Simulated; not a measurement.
System: a slab cut from ZrS₂ (slab content Zr₂S₂), space group P-3m1 (No. 164).

Starting cell:
```yaml
crystal:
  lattice:
    - [3.62739, 0.00000, 0.00000]
    - [-1.81369, 3.14141, 0.00000]
    - [0.00000, 0.00000, 5.88079]
  atoms:
    - { symbol: Zr, position: [0.00000, 0.00000, 0.00000] }
    - { symbol: S, position: [0.33333, 0.66667, 0.24709] }
    - { symbol: S, position: [0.66667, 0.33333, 0.75291] }
```

Calculation: spacing and rumpling of the atomic planes of a slab cut from the relaxed bulk cell along the Miller plane (conventional indices), bottom to top, after all atoms relax, plane waves with PAW datasets, Γ-centred k mesh. Level: PBEsol, no spin polarisation.

```
                               setting             value
space group in which the indices count               164
                        Miller index h                 0
                        Miller index k                 0
                        Miller index l                 1
                             top plane                Zr
                          bottom plane                Zr
                                planes                 4
                          surface cell            (1, 1)
                 slab thickness as cut            5.88 Å
                                vacuum              15 Å
                          surface area          11.39 Å²
                             surface a           3.627 Å
                             surface b           3.627 Å
                         surface angle             120 °
                            slab atoms                 4
                          excess atoms               Zr1
                           wave cutoff            420 eV
                                k mesh             9×9×1
                           occupations          Gaussian
                        smearing width           0.05 eV
                              boundary  dipole corrected
```

Describe the result: the spacing change of each pair of planes. The cases: 1–2; 2–3; 3–4.

1–2 gives −0.271 Å, 3–4 −0.271 Å and 2–3 0.214 Å.

| pair of planes | spacing change (Å) | spacing to next (Å) | content of the two planes |
| --- | --- | --- | --- |
| 1–2 | −0.271 | 1.182 | Zr and S |
| 2–3 | 0.214 | 3.189 | S and S |
| 3–4 | −0.271 | 1.182 | S and Zr |

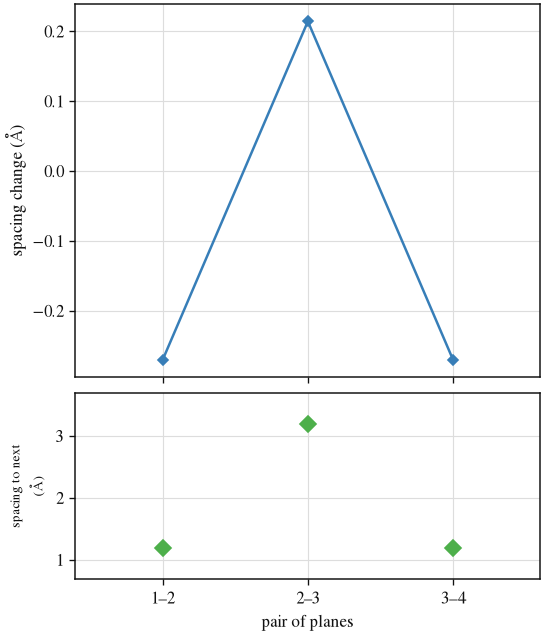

Note: a crossing between the sampled k points may be missed; no spin polarisation, a magnetic state may lie lower; odd k mesh can miss points on the zone edge; polar or open-shell cut of an insulator, not reconstructed; the slab's middle relaxes too; xc potential rough in thin density.

Wall-clock times: PBEsol relaxation (4 atoms), 13 s on one thread; PBEsol cell relaxation (3 atoms), 16 s on 2 threads; PBEsol single point (2 runs, 3 to 4 atoms), 3.1 to 42 s each on one thread. They ran on various AMD EPYC, Arm Neoverse and Intel Xeon processors. Launch command of the longest: `dft run input.yaml --threads 1 --pin off --max-ram 2560MiB --backend cpu --events-out ev --progress --plain --runs-dir out`. The times give a sense of scale, and aren't a controlled comparison. The hosts were shared with other jobs. The program was a development build.
